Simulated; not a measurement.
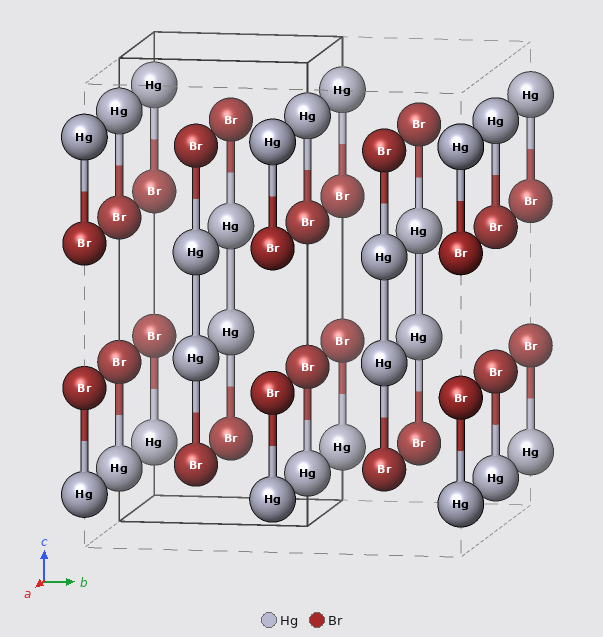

The figure gives a ball-and-stick picture of the atoms, viewed slightly off an axis. The conventional unit cell (solid box) is repeated to 2×2×1 cells.

Formula: HgBr. It belongs to space group I4/mmm (No. 139) and has a body-centred tetragonal lattice. Cell content 4 Hg, 4 Br; Z = 4. Taking every contact within bonding distance, one finds Hg 2 and Br 1.

The cell started as a structure as deposited in the Crystallography Open Database. Earlier steps of the study may have refined or changed the cell and positions. A calculation with the program used it as input.

Cost: the HSE06 single point behind this (4 atoms in its input) took 7.1 min of wall time on 4 threads of Arm Neoverse N1, with a peak memory of 4.6 GiB. The host was shared, so the time is rough. The program was a development build.
